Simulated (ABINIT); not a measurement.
## MgTe: geometry relaxation (part 3 of 3)

The same run, continued: MgTe (4 atoms in the cell); Kohn-Sham DFT of a periodic cell, LDA, PseudoDojo NC SR LDA v0.4.1 standard (ABINIT 10.8.3); cutoff 1142.88 eV, 5×5×3 k-mesh, fermi-dirac of 0.05 eV. The structure derives from an entry of the Crystallography Open Database. The run did not end well.

Geometry of the input (Å; fractional positions):
```
4.5200  0.0000  0.0000
-2.2600  3.9144  0.0000
0.0000  0.0000  7.3300
Te 0.6667  0.3333  0.8850
Te 0.3333  0.6667  0.3850
Mg 0.6667  0.3333  0.5000
Mg 0.3333  0.6667  0.0000
```

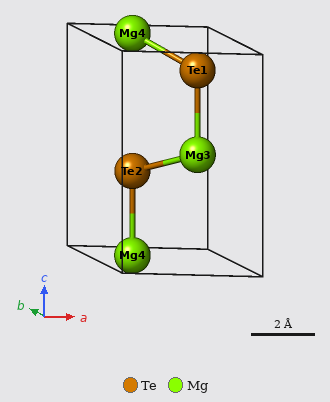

Fig. 1: The geometry at step 3 of the log (ball-and-stick view of the cell of the calculation, seen slightly off an axis; atoms are numbered from 1 in the order of the input).

### The program's output, continued
```
 Cartesian coordinates (xcart) [bohr]
  4.28135681374287E+00  2.47184250895570E+00  1.21424539472003E+01
  1.37617442858271E-16  4.94368501791139E+00  5.26239846209627E+00
  4.28135681374287E+00  2.47184250895570E+00  6.91529974653778E+00
  1.37617442858271E-16  4.94368501791139E+00  3.52442614337974E-02
 Reduced coordinates (xred)
  6.66666666666667E-01  3.33333333333333E-01  8.82438664447540E-01
  3.33333333333333E-01  6.66666666666667E-01  3.82438664447540E-01
  6.66666666666667E-01  3.33333333333333E-01  5.02561335552461E-01
  3.33333333333333E-01  6.66666666666667E-01  2.56133555246065E-03
 Cartesian forces (fcart) [Ha/bohr]; max,rms= 4.60510E-04 2.65875E-04 (free atoms)
 -2.51569335637822E-28 -1.45243623647742E-28 -4.60509513773811E-04
  2.51569335637822E-28  1.45243623647742E-28 -4.60509513773811E-04
 -0.00000000000000E+00 -0.00000000000000E+00  4.60509513773811E-04
 -0.00000000000000E+00 -0.00000000000000E+00  4.60509513773811E-04
 Gradient of E wrt nuclear positions in reduced coordinates (gred)
  2.15411617852351E-27 -5.83482238371759E-44  6.33666201236415E-03
 -2.15411617852351E-27  5.83482238371759E-44  6.33666201236415E-03
 -0.00000000000000E+00 -0.00000000000000E+00 -6.33666201236415E-03
 -0.00000000000000E+00 -0.00000000000000E+00 -6.33666201236415E-03
 Scale of Primitive Cell (acell) [bohr]
  8.56271362748573E+00  8.56271362760113E+00  1.37601109702080E+01
 Real space primitive translations (rprimd) [bohr]
  8.56271362748573E+00  0.00000000000000E+00  0.00000000000000E+00
 -4.28135681374286E+00  7.41552752686709E+00  0.00000000000000E+00
  0.00000000000000E+00  0.00000000000000E+00  1.37601109702080E+01
 Unitary Cell Volume (ucvol) [Bohr^3]=  8.73726297543553E+02
 Angles (23,13,12)= [degrees]
  9.00000000000000E+01  9.00000000000000E+01  1.19999999999554E+02
 Lengths [Bohr]
  8.56271362748573E+00  8.56271362760113E+00  1.37601109702080E+01
 Stress tensor in cartesian coordinates (strten) [Ha/bohr^3]
  3.17644811918209E-06  0.00000000000000E+00  0.00000000000000E+00
  0.00000000000000E+00  3.17644789683911E-06  0.00000000000000E+00
  0.00000000000000E+00  0.00000000000000E+00 -4.06891200980999E-06
 Total energy (etotal) [Ha]= -3.27947612337130E+02

 Difference of energy with previous step (new-old):
           Absolute (Ha)=-2.81408E-06
           Relative     =-8.58089E-09

--- Iteration: ( 6/50) Internal Cycle: (1/1)
--------------------------------------------------------------------------------

---SELF-CONSISTENT-FIELD CONVERGENCE--------------------------------------------

--- !BeginCycle
iteration_state: {dtset: 1, itime: 6, icycle: 1, }
solver: {iscf: 7, nstep: 80, nline: 4, wfoptalg: 0, }
tolerances: {tolvrs: 1.00E-12, }
...

     iter   Etot(hartree)      deltaE(h)  residm     vres2
 ETOT  1  -327.94736836583    -3.279E+02 2.085E-04 2.695E+00
 ETOT  2  -327.94761618329    -2.478E-04 5.791E-06 1.275E-01
 ETOT  3  -327.94762844472    -1.226E-05 5.566E-07 2.393E-02
 ETOT  4  -327.94763022905    -1.784E-06 3.423E-07 2.456E-03
 ETOT  5  -327.94763037149    -1.424E-07 1.436E-07 7.144E-05
 ETOT  6  -327.94763037548    -3.996E-09 1.402E-07 5.186E-06
 ETOT  7  -327.94763037583    -3.503E-10 1.308E-08 3.748E-07
 ETOT  8  -327.94763037585    -1.648E-11 3.217E-08 3.049E-08
 ETOT  9  -327.94763037586    -6.025E-12 1.001E-09 1.991E-09
 ETOT 10  -327.94763037584     1.972E-11 5.903E-09 1.566E-10
 ETOT 11  -327.94763037585    -1.819E-11 7.260E-11 4.328E-12
 ETOT 12  -327.94763037585     5.855E-12 1.003E-09 1.265E-13

 At SCF step   12       vres2   =  1.26E-13 < tolvrs=  1.00E-12 =>converged.

 Cartesian components of stress tensor (hartree/bohr^3)
  sigma(1 1)= -6.18872479E-07  sigma(3 2)=  0.00000000E+00
  sigma(2 2)= -6.18872702E-07  sigma(3 1)=  0.00000000E+00
  sigma(3 3)= -7.69901050E-07  sigma(2 1)=  0.00000000E+00

--- !ResultsGS
iteration_state: {dtset: 1, itime: 6, icycle: 1, }
comment   : Summary of ground state results
lattice_vectors:
- [  8.5473701,   0.0000000,   0.0000000, ]
- [ -4.2736851,   7.4022397,   0.0000000, ]
- [  0.0000000,   0.0000000,  13.7956047, ]
lattice_lengths: [   8.54737,    8.54737,   13.79560, ]
lattice_angles: [ 90.000,  90.000, 120.000, ] # degrees, (23, 13, 12)
lattice_volume:   8.7284353E+02
convergence: {deltae:  5.855E-12, res2:  1.265E-13, residm:  1.003E-09, diffor: null, }
etotal    :  -3.27947630E+02
entropy   :   0.00000000E+00
fermie    :   1.11858189E-01
cartesian_stress_tensor: # hartree/bohr^3
- [ -6.18872479E-07,   0.00000000E+00,   0.00000000E+00, ]
- [  0.00000000E+00,  -6.18872702E-07,   0.00000000E+00, ]
- [  0.00000000E+00,   0.00000000E+00,  -7.69901050E-07, ]
pressure_GPa:   1.9689E-02
xred      :
- [  6.6667E-01,   3.3333E-01,   8.8217E-01, Te]
- [  3.3333E-01,   6.6667E-01,   3.8217E-01, Te]
- [  6.6667E-01,   3.3333E-01,   5.0283E-01, Mg]
- [  3.3333E-01,   6.6667E-01,   2.8303E-03, Mg]
cartesian_forces: # hartree/bohr
- [ -5.04041863E-28,  -2.91008705E-28,  -6.98533771E-04, ]
- [  5.04041863E-28,   2.91008705E-28,  -6.98533771E-04, ]
- [  1.00808373E-27,   5.82017410E-28,   6.98533771E-04, ]
- [ -1.00808373E-27,  -5.82017410E-28,   6.98533771E-04, ]
force_length_stats: {min:   6.98533771E-04, max:   6.98533771E-04, mean:   6.98533771E-04, }
...

 Integrated electronic density in atomic spheres:
 ------------------------------------------------
 Atom  Sphere_radius  Integrated_density
    1        2.00000         12.02815681
    2        2.00000         12.02815681
    3        2.00000          8.30199274
    4        2.00000          8.30199274

---OUTPUT-----------------------------------------------------------------------

 Cartesian coordinates (xcart) [bohr]
  4.27368506143951E+00  2.46741322069812E+00  1.21700645035388E+01
 -1.58158118506891E-16  4.93482644139624E+00  5.27226213533655E+00
  4.27368506143951E+00  2.46741322069812E+00  6.93684805638139E+00
 -1.58158118506891E-16  4.93482644139624E+00  3.90456881791635E-02
 Reduced coordinates (xred)
  6.66666666666667E-01  3.33333333333333E-01  8.82169700863049E-01
  3.33333333333333E-01  6.66666666666667E-01  3.82169700863049E-01
  6.66666666666667E-01  3.33333333333333E-01  5.02830299136951E-01
  3.33333333333333E-01  6.66666666666667E-01  2.83029913695107E-03
 Cartesian forces (fcart) [Ha/bohr]; max,rms= 6.98534E-04 4.03299E-04 (free atoms)
 -5.04041862597600E-28 -2.91008705048336E-28 -6.98533771091391E-04
  5.04041862597600E-28  2.91008705048336E-28 -6.98533771091391E-04
  1.00808372519520E-27  5.82017410096672E-28  6.98533771091391E-04
 -1.00808372519520E-27 -5.82017410096672E-28  6.98533771091391E-04
 Gradient of E wrt nuclear positions in reduced coordinates (gred)
  4.30823235704702E-27  3.26498231041242E-44  9.63669580100685E-03
 -4.30823235704702E-27 -3.26498231041242E-44  9.63669580100685E-03
 -8.61646471409404E-27 -6.52996462082483E-44 -9.63669580100685E-03
  8.61646471409404E-27  6.52996462082483E-44 -9.63669580100685E-03
 Scale of Primitive Cell (acell) [bohr]
  8.54737012287902E+00  8.54737012299421E+00  1.37956047364044E+01
 Real space primitive translations (rprimd) [bohr]
  8.54737012287902E+00  0.00000000000000E+00  0.00000000000000E+00
 -4.27368506143951E+00  7.40223966209436E+00  0.00000000000000E+00
  0.00000000000000E+00  0.00000000000000E+00  1.37956047364044E+01
 Unitary Cell Volume (ucvol) [Bohr^3]=  8.72843526465851E+02
 Angles (23,13,12)= [degrees]
  9.00000000000000E+01  9.00000000000000E+01  1.19999999999554E+02
 Lengths [Bohr]
  8.54737012287902E+00  8.54737012299421E+00  1.37956047364044E+01
 Stress tensor in cartesian coordinates (strten) [Ha/bohr^3]
 -6.18872479320534E-07  0.00000000000000E+00  0.00000000000000E+00
  0.00000000000000E+00 -6.18872701974894E-07  0.00000000000000E+00
  0.00000000000000E+00  0.00000000000000E+00 -7.69901049578990E-07
 Total energy (etotal) [Ha]= -3.27947630375849E+02

 Difference of energy with previous step (new-old):
           Absolute (Ha)=-1.80387E-05
           Relative     =-5.50049E-08

--- Iteration: ( 7/50) Internal Cycle: (1/1)
--------------------------------------------------------------------------------

---SELF-CONSISTENT-FIELD CONVERGENCE--------------------------------------------

--- !BeginCycle
iteration_state: {dtset: 1, itime: 7, icycle: 1, }
solver: {iscf: 7, nstep: 80, nline: 4, wfoptalg: 0, }
tolerances: {tolvrs: 1.00E-12, }
...

     iter   Etot(hartree)      deltaE(h)  residm     vres2
 ETOT  1  -327.94720539114    -3.279E+02 2.138E-02 4.212E+00
 ETOT  2  -327.94760697201    -4.016E-04 2.639E-04 2.346E-01
 ETOT  3  -327.94764040358    -3.343E-05 5.831E-04 3.288E-02
 ETOT  4  -327.94764323333    -2.830E-06 6.914E-05 2.907E-03
 ETOT  5  -327.94764337795    -1.446E-07 2.890E-06 8.171E-05
 ETOT  6  -327.94764338362    -5.673E-09 3.294E-05 6.712E-06
 ETOT  7  -327.94764338396    -3.398E-10 5.952E-07 4.679E-07
 ETOT  8  -327.94764338398    -1.847E-11 6.817E-06 3.686E-08
 ETOT  9  -327.94764338399    -8.413E-12 9.681E-08 2.004E-09
 ETOT 10  -327.94764338400    -1.245E-11 1.115E-06 1.596E-10
 ETOT 11  -327.94764338399     1.302E-11 1.544E-08 6.408E-12
 ETOT 12  -327.94764338399     1.535E-12 1.709E-07 1.925E-13

 At SCF step   12       vres2   =  1.93E-13 < tolvrs=  1.00E-12 =>converged.

 Cartesian components of stress tensor (hartree/bohr^3)
  sigma(1 1)= -2.99400371E-06  sigma(3 2)=  0.00000000E+00
  sigma(2 2)= -2.99400393E-06  sigma(3 1)=  0.00000000E+00
  sigma(3 3)= -1.81037045E-07  sigma(2 1)=  0.00000000E+00

--- !ResultsGS
iteration_state: {dtset: 1, itime: 7, icycle: 1, }
comment   : Summary of ground state results
lattice_vectors:
- [  8.5340429,   0.0000000,   0.0000000, ]
- [ -4.2670215,   7.3906980,   0.0000000, ]
- [  0.0000000,   0.0000000,  13.8248376, ]
lattice_lengths: [   8.53404,    8.53404,   13.82484, ]
lattice_angles: [ 90.000,  90.000, 120.000, ] # degrees, (23, 13, 12)
lattice_volume:   8.7196754E+02
convergence: {deltae:  1.535E-12, res2:  1.925E-13, residm:  1.709E-07, diffor: null, }
etotal    :  -3.27947643E+02
entropy   :   0.00000000E+00
fermie    :   1.11843037E-01
cartesian_stress_tensor: # hartree/bohr^3
- [ -2.99400371E-06,   0.00000000E+00,   0.00000000E+00, ]
- [  0.00000000E+00,  -2.99400393E-06,   0.00000000E+00, ]
- [  0.00000000E+00,   0.00000000E+00,  -1.81037045E-07, ]
pressure_GPa:   6.0500E-02
xred      :
- [  6.6667E-01,   3.3333E-01,   8.8169E-01, Te]
- [  3.3333E-01,   6.6667E-01,   3.8169E-01, Te]
- [  6.6667E-01,   3.3333E-01,   5.0331E-01, Mg]
- [  3.3333E-01,   6.6667E-01,   3.3062E-03, Mg]
cartesian_forces: # hartree/bohr
- [  2.52414500E-28,   1.45731580E-28,  -5.99020985E-04, ]
- [ -2.52414500E-28,  -1.45731580E-28,  -5.99020985E-04, ]
- [ -5.04829000E-28,  -2.91463159E-28,   5.99020985E-04, ]
- [  5.04829000E-28,   2.91463159E-28,   5.99020985E-04, ]
force_length_stats: {min:   5.99020985E-04, max:   5.99020985E-04, mean:   5.99020985E-04, }
...

 Integrated electronic density in atomic spheres:
 ------------------------------------------------
 Atom  Sphere_radius  Integrated_density
    1        2.00000         12.03339911
    2        2.00000         12.03339911
    3        2.00000          8.30356901
    4        2.00000          8.30356901

---OUTPUT-----------------------------------------------------------------------

 Cartesian coordinates (xcart) [bohr]
  4.26702145974045E+00  2.46356598846333E+00  1.21892736755152E+01
 -1.57911515705783E-16  4.92713197692665E+00  5.27685485993834E+00
  4.26702145974045E+00  2.46356598846333E+00  6.95812644363270E+00
 -1.57911515705783E-16  4.92713197692665E+00  4.57076280558387E-02
 Reduced coordinates (xred)
  6.66666666666667E-01  3.33333333333333E-01  8.81693803625379E-01
  3.33333333333333E-01  6.66666666666667E-01  3.81693803625379E-01
  6.66666666666667E-01  3.33333333333333E-01  5.03306196374621E-01
  3.33333333333333E-01  6.66666666666667E-01  3.30619637462059E-03
 Cartesian forces (fcart) [Ha/bohr]; max,rms= 5.99021E-04 3.45845E-04 (free atoms)
  2.52414500237191E-28  1.45731579656688E-28 -5.99020985278136E-04
 -2.52414500237191E-28 -1.45731579656688E-28 -5.99020985278136E-04
 -5.04829000474382E-28 -2.91463159313377E-28  5.99020985278136E-04
  5.04829000474382E-28  2.91463159313377E-28  5.99020985278136E-04
 Gradient of E wrt nuclear positions in reduced coordinates (gred)
 -2.15411617852351E-27  1.80062834695169E-44  8.28136785912395E-03
  2.15411617852351E-27 -1.80062834695169E-44  8.28136785912395E-03
  4.30823235704702E-27 -3.60125669390338E-44 -8.28136785912395E-03
 -4.30823235704702E-27  3.60125669390338E-44 -8.28136785912395E-03
 Scale of Primitive Cell (acell) [bohr]
  8.53404291948090E+00  8.53404291959591E+00  1.38248376311537E+01
 Real space primitive translations (rprimd) [bohr]
  8.53404291948090E+00  0.00000000000000E+00  0.00000000000000E+00
 -4.26702145974045E+00  7.39069796538998E+00  0.00000000000000E+00
  0.00000000000000E+00  0.00000000000000E+00  1.38248376311537E+01
 Unitary Cell Volume (ucvol) [Bohr^3]=  8.71967536580024E+02
 Angles (23,13,12)= [degrees]
  9.00000000000000E+01  9.00000000000000E+01  1.19999999999554E+02
 Lengths [Bohr]
  8.53404291948090E+00  8.53404291959591E+00  1.38248376311537E+01
 Stress tensor in cartesian coordinates (strten) [Ha/bohr^3]
 -2.99400370526448E-06  0.00000000000000E+00  0.00000000000000E+00
  0.00000000000000E+00 -2.99400392828053E-06  0.00000000000000E+00
  0.00000000000000E+00  0.00000000000000E+00 -1.81037044677361E-07
 Total energy (etotal) [Ha]= -3.27947643383988E+02

 Difference of energy with previous step (new-old):
           Absolute (Ha)=-1.30081E-05
           Relative     =-3.96653E-08

--- Iteration: ( 8/50) Internal Cycle: (1/1)
--------------------------------------------------------------------------------

---SELF-CONSISTENT-FIELD CONVERGENCE--------------------------------------------

--- !BeginCycle
iteration_state: {dtset: 1, itime: 8, icycle: 1, }
solver: {iscf: 7, nstep: 80, nline: 4, wfoptalg: 0, }
tolerances: {tolvrs: 1.00E-12, }
...

     iter   Etot(hartree)      deltaE(h)  residm     vres2
 ETOT  1  -327.94720087643    -3.279E+02 4.896E-05 4.220E+00
 ETOT  2  -327.94760644169    -4.056E-04 4.134E-07 2.534E-01
 ETOT  3  -327.94764903385    -4.259E-05 1.065E-06 2.372E-02
 ETOT  4  -327.94765138586    -2.352E-06 9.078E-08 1.600E-03
 ETOT  5  -327.94765146374    -7.789E-08 3.954E-08 5.048E-05
 ETOT  6  -327.94765146799    -4.247E-09 1.670E-08 3.799E-06
 ETOT  7  -327.94765146820    -2.055E-10 2.008E-09 2.232E-07
 ETOT  8  -327.94765146820    -6.082E-12 3.260E-09 1.763E-08
 ETOT  9  -327.94765146820     7.503E-12 3.097E-10 9.003E-10
```

### Trajectory as extended XYZ (Å, eV, eV/Å), 7 frames, from step=0 to step=6
```
4
Lattice="4.5200 0.0000 0.0000 -2.2600 3.9144 0.0000 0.0000 0.0000 7.3300" Properties=species:S:1:pos:R:3:forces:R:3 step=0 energy=-8923.89709
Te    2.2600    1.3048    6.4870    0.0000   0.0000  -0.2208
Te    0.0000    2.6096    2.8220    0.0000   0.0000  -0.2208
Mg    2.2600    1.3048    3.6650    0.0000   0.0000   0.2208
Mg    0.0000    2.6096    0.0000    0.0000   0.0000   0.2208
4
Lattice="4.5217 0.0000 0.0000 -2.2608 3.9159 0.0000 0.0000 0.0000 7.3234" Properties=species:S:1:pos:R:3:forces:R:3 step=1 energy=-8923.89979
Te    2.2608    1.3053    6.4790    0.0000   0.0000  -0.1980
Te    0.0000    2.6106    2.8173    0.0000   0.0000  -0.1980
Mg    2.2608    1.3053    3.6640    0.0000   0.0000   0.1980
Mg    0.0000    2.6106    0.0023    0.0000   0.0000   0.1980
4
Lattice="4.5338 0.0000 0.0000 -2.2669 3.9264 0.0000 0.0000 0.0000 7.2737" Properties=species:S:1:pos:R:3:forces:R:3 step=2 energy=-8923.90894
Te    2.2669    1.3088    6.4173    0.0000   0.0000  -0.0020
Te    0.0000    2.6176    2.7805    0.0000   0.0000  -0.0020
Mg    2.2669    1.3088    3.6567    0.0000   0.0000   0.0020
Mg    0.0000    2.6176    0.0199    0.0000   0.0000   0.0020
4
Lattice="4.5322 0.0000 0.0000 -2.2661 3.9250 0.0000 0.0000 0.0000 7.2789" Properties=species:S:1:pos:R:3:forces:R:3 step=3 energy=-8923.90907
Te    2.2661    1.3083    6.4232    0.0000   0.0000  -0.0198
Te    0.0000    2.6167    2.7837    0.0000   0.0000  -0.0198
Mg    2.2661    1.3083    3.6581    0.0000   0.0000   0.0198
Mg    0.0000    2.6167    0.0186    0.0000   0.0000   0.0198
4
Lattice="4.5312 0.0000 0.0000 -2.2656 3.9241 0.0000 0.0000 0.0000 7.2815" Properties=species:S:1:pos:R:3:forces:R:3 step=4 energy=-8923.90915
Te    2.2656    1.3080    6.4255    0.0000   0.0000  -0.0237
Te    0.0000    2.6161    2.7847    0.0000   0.0000  -0.0237
Mg    2.2656    1.3080    3.6594    0.0000   0.0000   0.0237
Mg    0.0000    2.6161    0.0186    0.0000   0.0000   0.0237
4
Lattice="4.5231 0.0000 0.0000 -2.2615 3.9171 0.0000 0.0000 0.0000 7.3003" Properties=species:S:1:pos:R:3:forces:R:3 step=5 energy=-8923.90964
Te    2.2615    1.3057    6.4401    0.0000   0.0000  -0.0359
Te    0.0000    2.6114    2.7900    0.0000   0.0000  -0.0359
Mg    2.2615    1.3057    3.6708    0.0000   0.0000   0.0359
Mg    0.0000    2.6114    0.0207    0.0000   0.0000   0.0359
4
Lattice="4.5160 0.0000 0.0000 -2.2580 3.9110 0.0000 0.0000 0.0000 7.3158" Properties=species:S:1:pos:R:3:forces:R:3 step=6 energy=-8923.90999
Te    2.2580    1.3037    6.4503    0.0000   0.0000  -0.0308
Te    0.0000    2.6073    2.7924    0.0000   0.0000  -0.0308
Mg    2.2580    1.3037    3.6821    0.0000   0.0000   0.0308
Mg    0.0000    2.6073    0.0242    0.0000   0.0000   0.0308
```

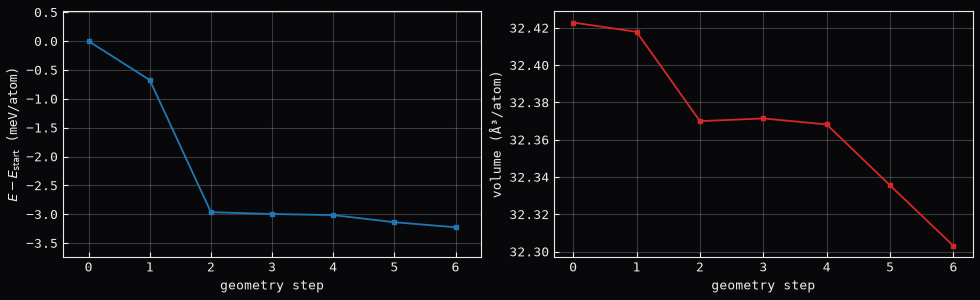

Fig. 2: Progress of the relaxation, step by step (steps are counted from 0).

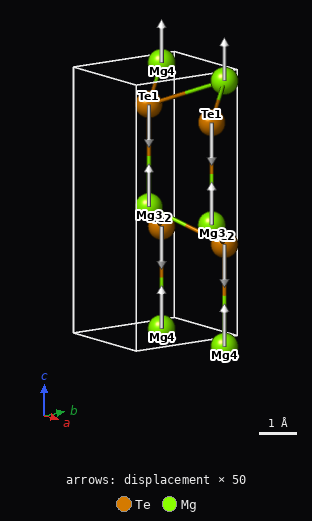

Fig. 3: The starting structure with the displacements as white arrows, magnified 50 times (ball-and-stick view of the cell of the calculation, repeated 2 × 1 × 1, seen slightly off an axis). The run was cut off at its time limit before it had confirmed the relaxation, so the last structure need not be the relaxed one. The largest moves relative to the cell, 0.024 Å, are those of Te1, Te2, Mg3 and Mg4. By element the largest moves are Mg 0.024 Å, Te 0.024 Å. Cell: a = b 4.520 → 4.516 Å (−0.1 %), c 7.330 → 7.316 Å (−0.2 %). Volume −0.4 %. Among the contacts that change: Te1–Mg3 2.822 → 2.768 Å, Te1–Mg4 2.742 → 2.755 Å. The space group stays P6_3mc (No. 186). Over 6 geometry steps the energy falls by 3.2 meV per atom. Largest force component: 0.22 eV/Å at the start, 0.031 eV/Å at the end. (Atoms are counted from 1 in the order of the input.)

### What the run reported

| quantity | value |
| --- | --- |
| outcome | stopped at the time limit |
| space group (tolerance 0.01 Å) | P6₃mc (186) |
| electrons treated | 52 |
| free energy | −8923.9100 eV |
| Fermi energy | 3.043 eV |
| gap on the k-point mesh | 2.39 eV |
| pressure | 0.06 GPa |
| final volume | 129.21 Å³ |
| largest force (length of the vector) at the end | 0.031 eV/Å |
| final cell | a = 4.516 Å, b = 4.516 Å, c = 7.316 Å, α = 90.00°, β = 90.00°, γ = 120.00° |
| wall time | 25 min |
| peak memory | 0.19 GiB |

### What went wrong

The run was cut off by its time limit, so the output is incomplete.

Hardware used: one thread of Arm Neoverse V1. The host was shared with other jobs.
